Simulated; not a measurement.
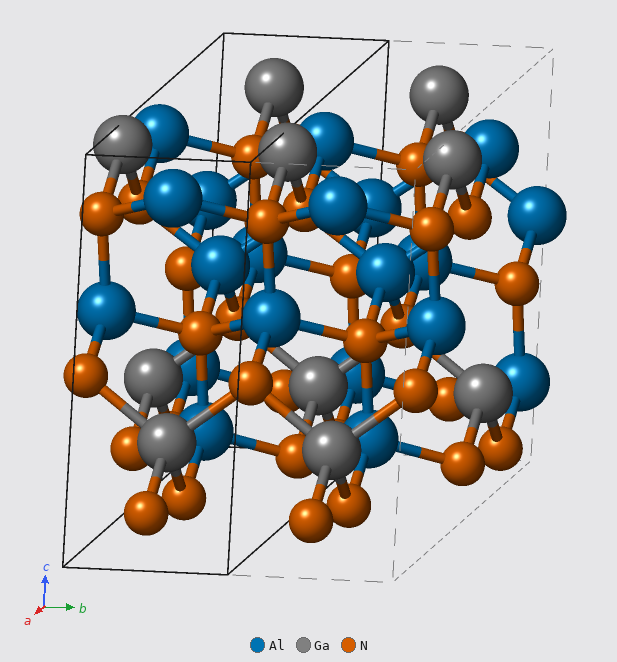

Ball-and-stick drawing of the structure, looking slightly off an axis. The picture spans 1×2×1 cells, one conventional unit cell being drawn with solid lines.

Al2GaN3, space group Cm (No. 8), a = 11.25 Å, b = 3.07 Å, c = 7.50 Å, α = 90.00°, β = 104.45°, γ = 90.00°.

Calculation details: DFT r2SCAN, scalar-relativistic, plane waves, PAW; wavefunction cutoff 500 eV, k-points about 0.27 Å⁻¹ apart, Gaussian smearing of 0.02 eV, no spin polarisation.

Is it conducting or gapped at this level?

An insulator at this level, with a gap of 3.99 eV.

What is the computed pressure?

The computed pressure is 5.8 GPa (compressed: it would expand). The stress isn't hydrostatic: its largest component is 8.9 GPa in size.

It goes back to a structure listed in the Materials Project. The cell was then strained or its atoms displaced on purpose. A calculation with the program used it as input.

At this level of theory the run's own cell isn't at rest (compressed, at 6 GPa), so its distances can differ from those at equilibrium, the more so the softer the solid.

Cost: the run behind this (12 atoms in its input, 2 SCF iterations) took 91 s of wall time on 2 threads of Arm Neoverse V2, with a peak memory of 1 GiB. Launch command: `dft run input.yaml --threads 2 --pin off --max-ram 5120MiB --backend cpu --events-out ev --progress --plain --runs-dir out`. The host was shared, and the program was a development build.
